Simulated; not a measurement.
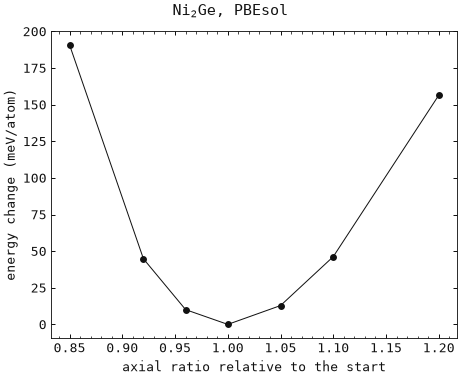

The figure shows the energy change against relative axial ratio for Ni₂Ge, space group P6_3/mmc (No. 194).

The given structure:
```yaml
crystal:
  lattice:
    - [3.97196, 0.00000, 0.00000]
    - [-1.98598, 3.43982, 0.00000]
    - [0.00000, 0.00000, 5.01406]
  atoms:
    - { symbol: Ni, position: [0.66667, 0.33333, 0.25000] }
    - { symbol: Ni, position: [0.33333, 0.66667, 0.75000] }
    - { symbol: Ni, position: [0.00000, 0.00000, 0.00000] }
    - { symbol: Ni, position: [0.00000, 0.00000, 0.50000] }
    - { symbol: Ge, position: [0.66667, 0.33333, 0.75000] }
    - { symbol: Ge, position: [0.33333, 0.66667, 0.25000] }
```

Method: deformation of a crystal at fixed volume, lengths along the axis scaled against those across it, fractional coordinates fixed, by plane-wave density functional theory with PAW datasets, free energies less that of the undisturbed cell, pressure positive in compression; scalar-relativistic. Level: PBEsol, no spin polarisation.

| setting | value |
| --- | --- |
| wave cutoff | 420 eV |
| k mesh | 18×18×10 |
| occupations | Gaussian |
| smearing width | 0.15 eV |
| k shift | (0, 0, 0) (mesh steps) |
| start | relaxed |
| path | axial |
| axis direction | (0, 0, 1) (Cartesian unit vector) |

From this curve and the settings, what does the calculation give for the pressure at the same points?

The pressure goes from 4.9 GPa at relative axial ratio 0.85 to 10.6 GPa at 1.20, not monotonically, with a low of −0.4 GPa at 0.96, and changes sign near 0.94 and 1.00.

```tsv
axial ratio relative to the start	pressure (GPa)
0.85	4.9
0.92	0.3
0.96	-0.4
1.00	0.0
1.05	1.6
1.10	4.1
1.20	10.6
```

Caveats: no spin polarisation, a magnetic state may lie lower; the atomic fractions, and in a volume scan the shape, are frozen while scaling, which makes layered, chain and framework solids too stiff.

Time and hardware: 7 of the runs behind this (PBEsol single point; inputs of 6 atoms) needed 35 to 49 s of wall time each (median 39 s), on one thread of Intel Xeon Platinum 8375C (Ice Lake). Launch command: `dft run input.yaml --threads 1 --pin off --max-ram 2560MiB --backend cpu --events-out ev --progress --plain --runs-dir out`. The hosts were shared, and the program was a development build.
